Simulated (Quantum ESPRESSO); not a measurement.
System: CsCl-type PtAl, space group Pm-3m, 2 atoms in the cell.

```
Pt Al
1.0
     3.09155    0.00000    0.00000
     0.00000    3.09155    0.00000
     0.00000    0.00000    3.09155
Pt Al
1 1
Direct
  0.50000 0.50000 0.50000
  0.00000 0.00000 0.00000
```

Method: PBEsol, PseudoDojo 0.4.1 SR PBEsol standard, no spin polarisation, no spin-orbit coupling, 9×9×9 k mesh, 1143 eV cutoff, Fermi-Dirac smearing of 0.05 eV (Quantum ESPRESSO).

What will the band structure look like? The path is Γ–X–M–Γ–R–X|M–R.

A metal: 2 bands cross the Fermi level along this path. Bands cross the Fermi level on Γ–X, M–Γ, Γ–R, R–X and M–R, and not on X–M. At R the nearest levels lie 1.28 eV below and 0.67 eV above the Fermi level.

Spin-orbit coupling is left out, which matters for Pt. The cell is at −6 GPa in this functional. Most measured crystals of this composition in the Crystallography Open Database have another space group (No. 198). Bands are joined in order of energy, so crossings between the computed points show as kinks or gaps.

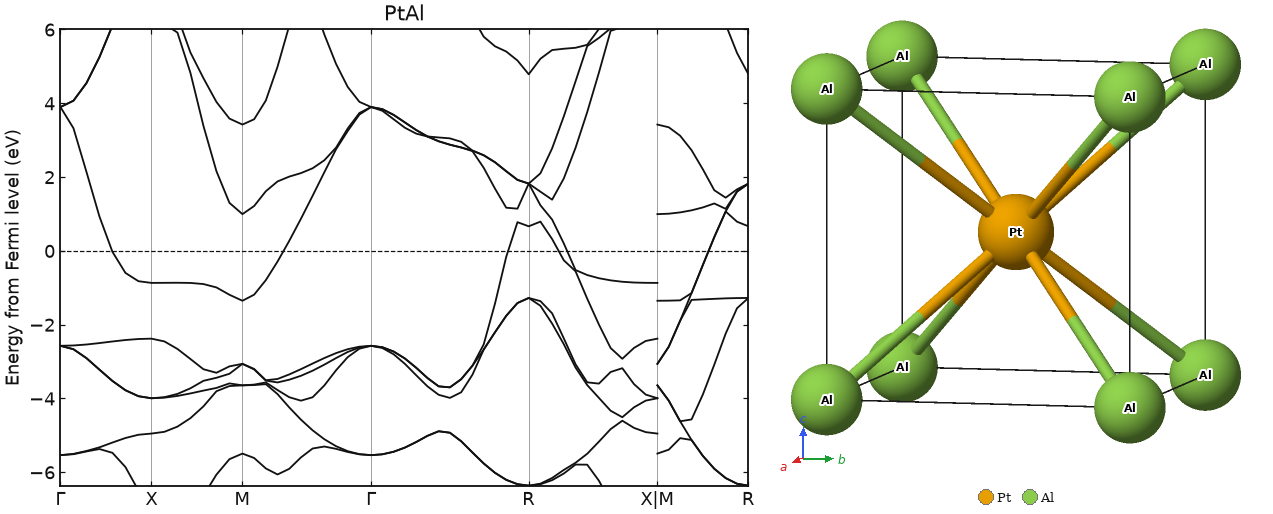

Band structure, beside the structure. Energies are counted from the Fermi level.

The PBEsol band structure behind this (2 atoms in its input) took 12 s of wall time on 2 MPI ranks of AMD EPYC 9R45 (Zen 5). The host was shared with other jobs, which can slow a run. Quantum ESPRESSO was version 7.5.
